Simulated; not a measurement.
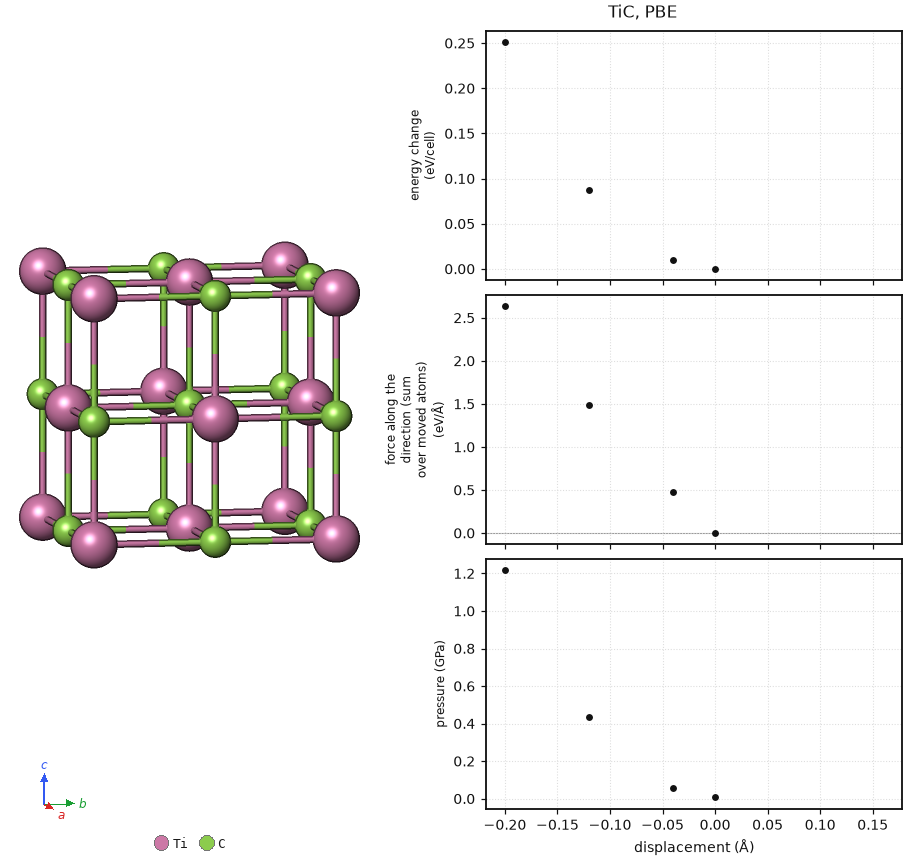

The plot gives the computed energy change, force along the direction (sum over moved atoms) and pressure against displacement for TiC, space group Fm-3m (No. 225). The cell is drawn beside the plot.

Structure:
```
CELL_PARAMETERS angstrom
4.33292 0.00000 0.00000
0.00000 -4.33292 0.00000
0.00000 0.00000 -4.33292
ATOMIC_POSITIONS crystal
Ti 0.00000 0.00000 0.00000
Ti 0.50000 0.50000 0.00000
Ti 0.50000 0.00000 0.50000
Ti 0.00000 0.50000 0.50000
C 0.50000 0.00000 0.00000
C 0.00000 0.50000 0.00000
C 0.00000 0.00000 0.50000
C 0.50000 0.50000 0.50000
```

Computed with an electronic-structure code: one atom of a crystal moved along a line, all else fixed, by plane-wave density functional theory with PAW datasets, free energies less that of the undisturbed cell, pressure positive in compression; scalar-relativistic. Level: PBE, no spin polarisation.

wave cutoff 420 eV; k mesh 14×14×14; occupations Gaussian; smearing width 0.15 eV; k shift (0, 0, 0) (mesh steps); start relaxed; moved atom 5; direction (0, 0, 1) (Cartesian unit vector).

The points at displacement 0.08 Å and 0.16 Å are left out of the plot. What values does the calculation give there?

```csv
displacement (Å),energy change (eV/cell),force along the direction (sum over moved atoms) (eV/Å),pressure (GPa)
0.08,0.0386,-0.97,0.197
0.16,0.1581,-2.04,0.774
```

Run times: 6 of the runs behind this (PBE single point; inputs of 8 atoms) took 10 to 43 s of wall time each (median 32 s), on one thread of Intel Xeon 6975P-C (Granite Rapids). Launch command: `dft run input.yaml --threads 1 --pin off --max-ram 2560MiB --backend cpu --events-out ev --progress --plain --runs-dir out`. The hosts were shared with other jobs. The program was a development build.
